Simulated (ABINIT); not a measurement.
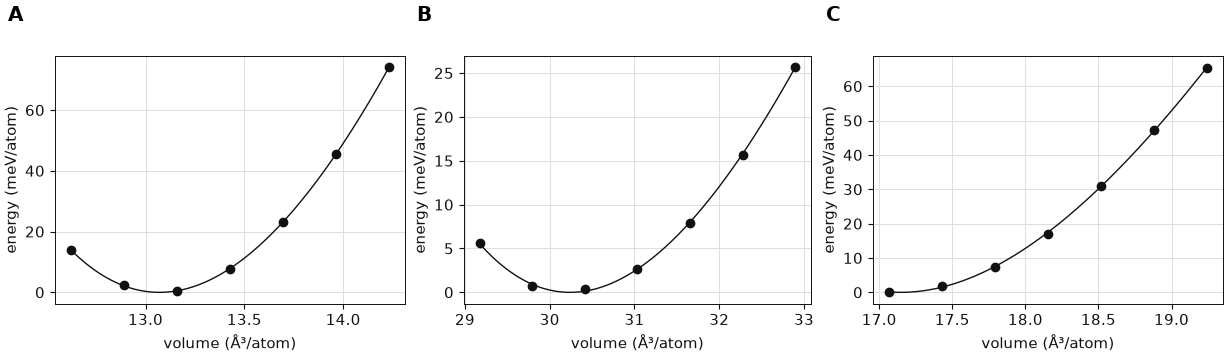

Each panel shows the energy against volume for one of these solids: Ag, Im-3m (No. 229); AlIr, Pm-3m (No. 221); Pb, Im-3m (No. 229).

How it was computed, with ABINIT 10.8.3: plane-wave DFT, no spin polarisation; energies at scaled volumes of the given cell, shape and fractions fixed, counted from the fit's minimum, third-order Birch-Murnaghan fit. Level: SCAN.

**Which panel belongs to which solid?**

A is AlIr (energy from 0.50 meV/atom to 74.06 meV/atom, V0 13.07 Å³/atom, B0 272 GPa); B is Pb (energy from 0.35 meV/atom to 25.68 meV/atom, V0 30.24 Å³/atom, B0 43.3 GPa); C is Ag (energy from 0.00 meV/atom to 65.43 meV/atom, V0 17.15 Å³/atom, B0 109 GPa).

For Ag, limits of the calculation: pressures at fixed basis lie under the slope of the energies.

For AlIr, limits of the calculation: pressures at fixed basis lie under the slope of the energies.

For Pb, limits of the calculation: pressures at fixed basis lie under the slope of the energies; spin-orbit coupling left out, heavy elements.

Time and hardware: 3 timed runs behind this (SCAN equation of state) took 2.4 to 5.9 min of wall time each, on one thread of AMD EPYC 7R43 (Zen 3) or Arm Neoverse V1. Launch command: `abinit run.abi > log 2>&1`. The hosts were shared with other jobs.
